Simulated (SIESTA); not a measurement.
System: BaZrO₃ (space group Pm-3m).

Calculation (SIESTA 5.4.2): DFT in numerical atomic orbitals with pseudopotentials, no spin polarisation; energies at scaled volumes of the given cell, shape and fractions fixed, counted from the fit's minimum, third-order Birch-Murnaghan fit. All runs: no spin polarisation.

```json
{"setting": "occupations", "value": "Fermi–Dirac"}
{"setting": "smearing width", "value": "0.05 eV"}
{"setting": "potentials", "value": "PseudoDojo 0.4 standard, converted to PSML, two zetas on semicore shells"}
```

Settings that differ: LDA: k mesh 4×4×4; PBE: k mesh 6×6×6; PBEsol: k mesh 4×4×4.

What does the calculation give for the pressure against volume, with one curve for each functional? The cases: LDA; PBE; PBEsol.

The fitted equilibrium volumes, smallest first, are LDA 14.538, PBEsol 14.879, PBE 15.378 Å³/atom. The fitted bulk moduli, smallest first, are PBE 148.6, PBEsol 161.3, LDA 173.4 GPa. For LDA, the pressure falls from 9.45 GPa at volume 13.84 Å³/atom to −10.50 GPa at 15.61 Å³/atom, and changes sign near 14.54 Å³/atom. For PBE, the pressure falls from 19.72 GPa at volume 13.84 Å³/atom to −2.09 GPa at 15.61 Å³/atom, and changes sign near 15.38 Å³/atom.

LDA:
```tsv
volume (Å³/atom)	pressure (GPa)
13.84	9.45
14.14	5.20
14.43	1.27
14.73	-2.15
15.02	-5.28
15.32	-8.01
15.61	-10.50
```

PBE:
```tsv
volume (Å³/atom)	pressure (GPa)
13.84	19.72
14.14	15.03
14.43	10.85
14.73	7.09
15.02	3.65
15.32	0.59
15.61	-2.09
```

PBEsol:
```tsv
volume (Å³/atom)	pressure (GPa)
13.84	13.68
14.14	9.27
14.43	5.27
14.73	1.73
15.02	-1.52
15.32	-4.40
15.61	-6.91
```

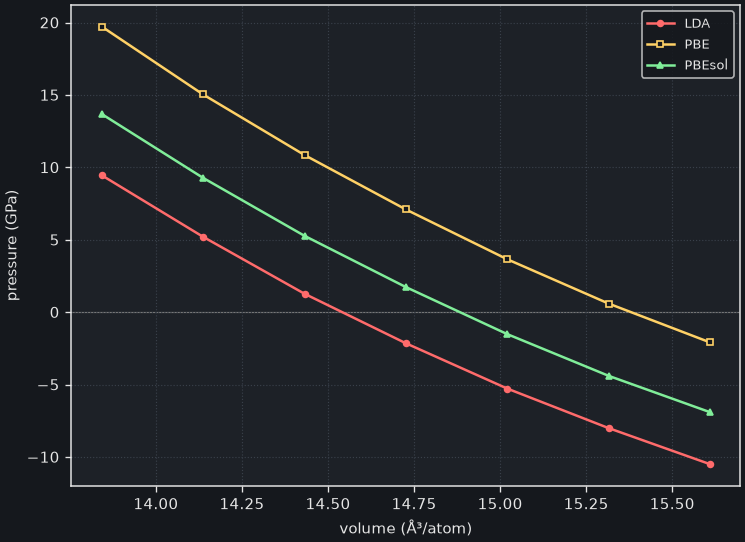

Keep in mind: mulliken charges mean little with such far-reaching orbitals.

Wall-clock times with 5 atoms in the input: PBE single point (7 runs), 81 s to 1.7 min each; PBEsol single point (7 runs), 89 s to 1.8 min each; LDA single point (7 runs), 4 to 4.8 min each; PBE equation of state, 10 min; PBEsol equation of state, 11 min; LDA equation of state, 30 min. They ran on one thread of various Arm Neoverse and Intel Xeon processors. This isn't a like-for-like benchmark. The hosts were shared with other jobs.
